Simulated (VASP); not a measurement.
Consider CuI.

```yaml
crystal:
  lattice:
    - [4.02290, 0.00000, 0.00000]
    - [0.00000, 4.02290, 0.00000]
    - [0.00000, 0.00000, 5.65060]
  atoms:
    - { symbol: Cu, position: [0.00000, 0.00000, 0.00000] }
    - { symbol: Cu, position: [0.50000, 0.50000, 0.00000] }
    - { symbol: I, position: [0.00000, 0.50000, 0.29130] }
    - { symbol: I, position: [0.50000, 0.00000, 0.70870] }
```

Space group P4/nmm; computed pressure about 7 GPa in this cell.

These are results of Kohn-Sham DFT of a periodic cell, PBE, VASP PAW PBE potentials, recommended in VASP 6.6.1, not measurements.

Predict the valence pseudo-density and electron localisation function between the atoms.

Cu–I (2.60 Å): the density is about 0.41 e/Å³ at the midpoint, with its minimum of 0.37 e/Å³ about 1.1 Å from Cu; the ELF is about 0.55 at the midpoint.

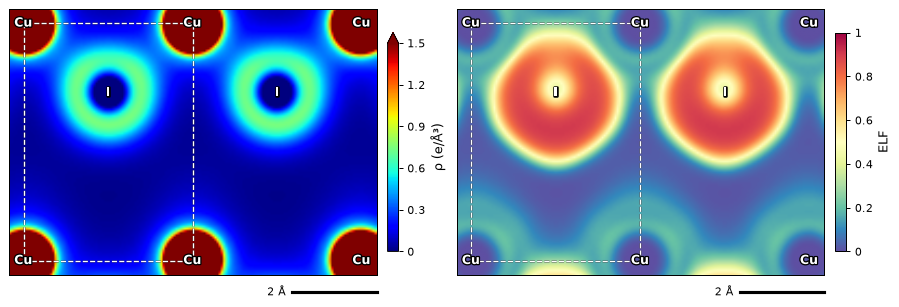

Computed valence pseudo-density and electron localisation function on the (010) plane of the conventional cell, in this order. 

Core electrons are frozen (PAW), and the valence fields are smoothed inside the atomic spheres.

The PBE single point behind this (4 atoms in its input) needed 14 s of wall time on one MPI rank of Intel Xeon 6975P-C (Granite Rapids). The command was `mpirun -np 1 vasp_std > vasp.out`. The host was shared with other jobs.
